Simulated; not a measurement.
Input

```
crystal:
  lattice:
    - [4.3953279702, 0.0, 0.0]
    - [0.0, 4.3953279702, 0.0]
    - [0.0, 0.0, 6.4313930471]
  atoms:
    - { symbol: Ag, position: [0.0, 0.0, 0.0] }
    - { symbol: Ag, position: [0.5, 0.5, 0.0] }
    - { symbol: I, position: [0.0, 0.5, 0.7086198046] }
    - { symbol: I, position: [0.5, 0.0, 0.2913801954] }
kpoints:
  mp_grid: { grid: [4, 4, 2] }
hamiltonian:
  xc: hse06
scf:
  occupations: { method: fixed }
  n_extra_bands: 5
output:
  forces: true
  stress: true
  eigenvalues: true
  write_density: true
  write_potential: true
  elf: true
  volumetric_format: npy
```

Run with:

```sh
dft run input.yaml --threads 4 --pin off --max-ram 4608MiB --backend cpu --events-out ev --progress --plain --runs-dir out
```

Below, planes, directions and counts refer to the conventional cell (a = 4.40 Å, b = 4.40 Å, c = 6.43 Å, α = 90.00°, β = 90.00°, γ = 90.00°).

Space group P4/nmm; a structure from a database of computed crystals, not necessarily the ambient phase; started from the database structure prototype, which need not be the ambient phase.

Level of theory: DFT, HSE06, plane waves, PAW.

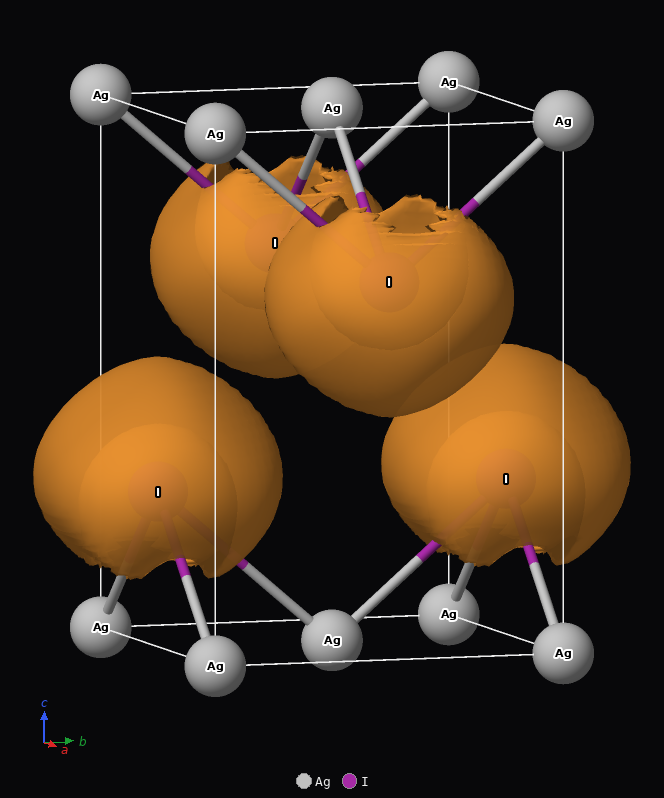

AgI. Isosurface of the ELF at 0.65 (orange), seen slightly off an axis. Core shells and regions of very low density are left out. Sticks mark near contacts.

Core electrons are frozen (PAW), and the valence fields are smoothed inside the atomic spheres.

Q: What do the ELF domains correspond to?

A: The surface consists of two regions wrapped around I (the valence shell of each), counted in one cell of 4 atoms. Any copies at cell faces, edges or corners count once. Profiles from the grid: Ag–I (2.89 Å): the ELF is about 0.35 at the midpoint and 0.15 at its lowest between the atoms.

Cost: the HSE06 single point behind this (4 atoms in its input) took 42 s of wall time on 4 threads of Arm Neoverse N1, with a peak memory of 1.7 GiB. The host was shared with other jobs. The program was a development build.
